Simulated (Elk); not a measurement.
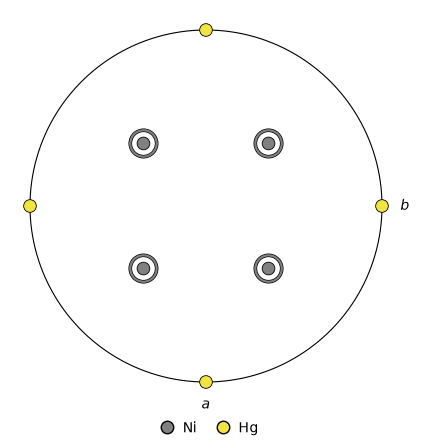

Crystal: NiHg, a calculation's input that goes back to an entry of the Crystallography Open Database (an earlier step may have relaxed or displaced it). Directions from one mercury atom at (0, 0, 0) to its bonded neighbours, in stereographic projection down c (filled: above the plane of the page or in it, open: below). Symmetry computed with spglib at a tolerance of 0.002 Å; standard conventional cell.

Neighbours are counted up to 2.95 Å for Ni, 3.01 Å for Hg.

```
Ni Hg
1.0
     2.98500    0.00000    0.00000
     0.00000    2.98500    0.00000
     0.00000    0.00000    3.14000
Ni Hg
1 1
Direct
  0.50000 0.50000 0.50000
  0.00000 0.00000 0.00000
```

How many neighbours are there, and at what angles?

12: 8 Ni at 2.63 Å, 4 Hg at 2.98 Å. Angles between bonds: 55° (16×), 69° (8×), 73° (4×), 90° (4×), 107° (4×), 111° (8×), 125° (16×), 180° (6×).

What is the site's symmetry in the crystal?

Point group 4/mmm (D4h), order 16: one fourfold axis, four twofold axes, five mirror planes, an inversion centre. In P4/mmm (No. 123) this is Wyckoff position 1a.

The run behind this (2 atoms in its input) took 14 min of wall time on one thread of Arm Neoverse N1. Command: `OMP_NUM_THREADS=1 elk`. The host was shared with other jobs, which can slow a run.
